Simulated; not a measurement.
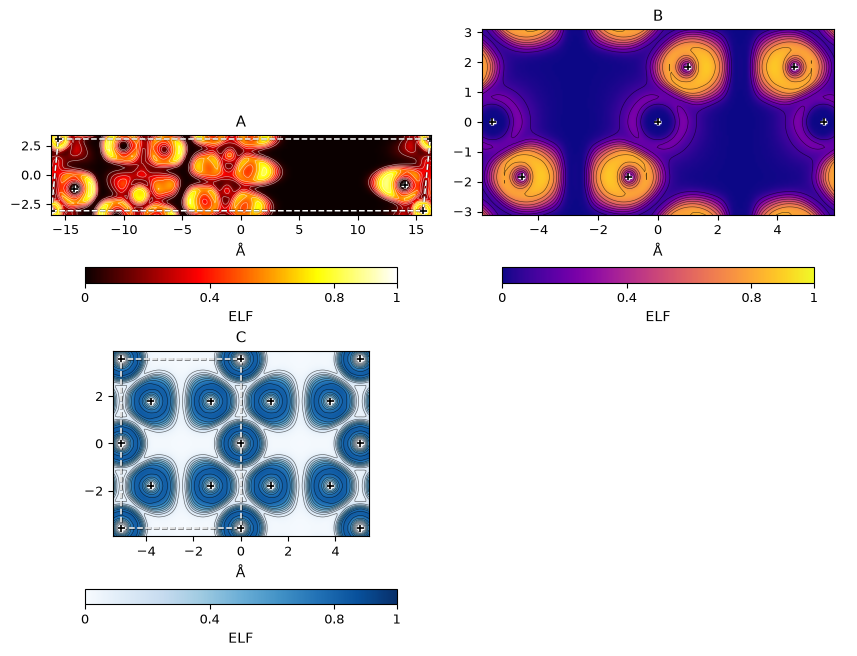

The ELF of 3 systems, each on a plane through atoms (crosses mark nuclei in the plane).

Level of theory: DFT r2SCAN, scalar-relativistic, plane waves, PAW.

System 1: SnO₂, the (110) plane of the conventional cell. Space group P6₃/mmc; a cell that goes back to a database of computed crystals (as listed there, or changed since), not necessarily the ambient phase.

```xyz
6
Lattice="3.1886 0.0000 0.0000 -1.5943 2.7614 0.0000 0.0000 0.0000 11.1094" Properties=species:S:1:pos:R:3 pbc="T T T"
Sn    0.0000    0.0000    5.5547
Sn    0.0000    0.0000    0.0000
O     1.5943    0.9205    4.5634
O     1.5943    0.9205    0.9913
O     0.0000    1.8410    6.5460
O     0.0000    1.8410   10.1181
```

System 2: ZrO₂, the (011) plane of the conventional cell. Space group Fm-3m; a cell that goes back to a database of computed crystals (as listed there, or changed since), not necessarily the ambient phase; computed pressure about 5 GPa in this cell.

```yaml
crystal:
  lattice:
    - [5.05740, 0.00000, 0.00000]
    - [0.00000, 5.05740, 0.00000]
    - [0.00000, 0.00000, 5.05740]
  atoms:
    - { symbol: Zr, position: [0.00000, 0.00000, 0.00000] }
    - { symbol: Zr, position: [0.50000, 0.50000, 0.00000] }
    - { symbol: Zr, position: [0.50000, 0.00000, 0.50000] }
    - { symbol: Zr, position: [0.00000, 0.50000, 0.50000] }
    - { symbol: O, position: [0.25000, 0.25000, 0.25000] }
    - { symbol: O, position: [0.75000, 0.75000, 0.25000] }
    - { symbol: O, position: [0.75000, 0.25000, 0.75000] }
    - { symbol: O, position: [0.25000, 0.75000, 0.75000] }
    - { symbol: O, position: [0.75000, 0.25000, 0.25000] }
    - { symbol: O, position: [0.25000, 0.75000, 0.25000] }
    - { symbol: O, position: [0.25000, 0.25000, 0.75000] }
    - { symbol: O, position: [0.75000, 0.75000, 0.75000] }
```

System 3: Te₂Mo, the (111) plane of the conventional cell. Space group P-6m2; a cell that goes back to a database of computed crystals (as listed there, or changed since), not necessarily the ambient phase; computed without spin polarisation.

```
Te Mo
1.0
     3.56288    0.00000    0.00000
    -1.78144    3.08555    0.00000
     0.00000    0.00000   31.62143
Te Mo
6 3
Direct
  0.00000 0.00000 0.94340
  0.33333 0.66667 0.71059
  0.33333 0.66667 0.17625
  0.33333 0.66667 0.82375
  0.33333 0.66667 0.28941
  0.00000 0.00000 0.05660
  0.00000 0.00000 0.76714
  0.00000 0.00000 0.23286
  0.33333 0.66667 0.00000
```

> Match each panel to its system.

Panel A is system 3, Te₂Mo: the plane holds Te and Mo. Te–Mo (2.73 Å): the ELF is about 0.60 at the midpoint. Panel B is system 1, SnO₂: the plane holds Sn and O. Sn–O (2.09 Å): the ELF peaks at about 0.80 in the valence shell of O, 0.6 Å from its nucleus, and is about 0.25 at the midpoint: no localised pair shows between them. Panel C is system 2, ZrO₂: the plane holds Zr and O. Zr–O (2.19 Å): the ELF peaks at about 0.85 in the valence shell of O, 0.6 Å from its nucleus, and drops to about 0.20 between the two atoms; no localised pair shows between them.

Time and hardware: 3 timed runs behind this (inputs of 3 to 9 atoms) took 5.5 s to 7.2 min of wall time each, on 1 to 2 threads of Arm Neoverse V1 or Arm Neoverse V2. Among them: r2SCAN single point (6 atoms), 24 s on one thread; r2SCAN cell relaxation (9 atoms), 7.2 min on 2 threads. Launch command of the longest: `dft run input.yaml --threads 2 --pin off --max-ram 5120MiB --backend cpu --events-out ev --progress --plain --runs-dir out`. Each time covers all that its run computed. The hosts were shared, so the times are rough. The program was a development build.
